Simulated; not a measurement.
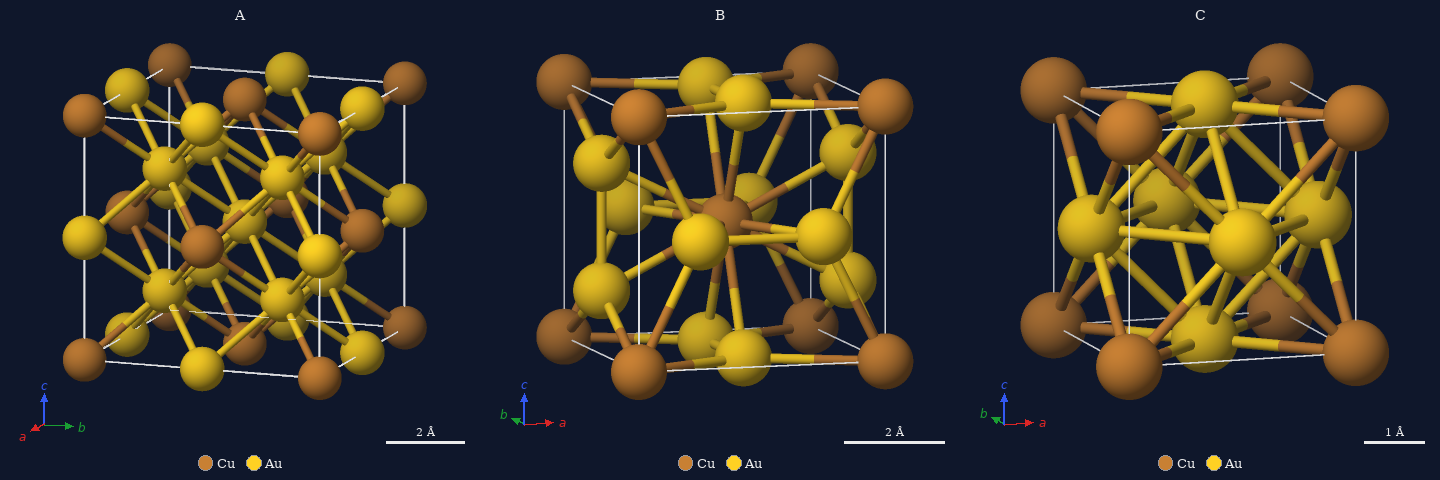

Three structures of CuAu3, each relaxed to rest (conventional cells in solid outline, small ones repeated, each panel with its own scale). Method: DFT PBE, scalar-relativistic, plane waves, PAW, without spin polarisation.

Give the type and space group of each panel.

Answer. A: D0₃ (BiF₃ or Fe₃Al type), Fm-3m; B: Cr₃Si (A15) type, Pm-3n; C: Cu₃Au (L1₂) type, Pm-3m.

Rank them by energy, lowest first.

Answer. C, then A (+42 meV/atom) and B (+147 meV/atom), energies at zero smearing.

Collect the results in a table.

Answer.
| panel | structure | E − E(lowest) (meV/atom) | volume (Å³/atom) | gap (eV) |
| --- | --- | --- | --- | --- |
| C | Pm-3m | 0 | 16.6 | metal |
| A | Fm-3m | 42 | 16.7 | metal |
| B | Pm-3n | 147 | 17.3 | metal |

Some of these may be structure types tried for this composition rather than known phases, and the most stable form need not be among them. Gaps are taken on the k-mesh, the band path or extra points of each run.

Timing: 3 timed runs behind this (PBE cell relaxation; inputs of 4 to 8 atoms) took 15 to 56 s of wall time each, on one thread of AMD EPYC 9B45 (Zen 5) or Arm Neoverse V1. The hosts were shared, and the program was a development build.
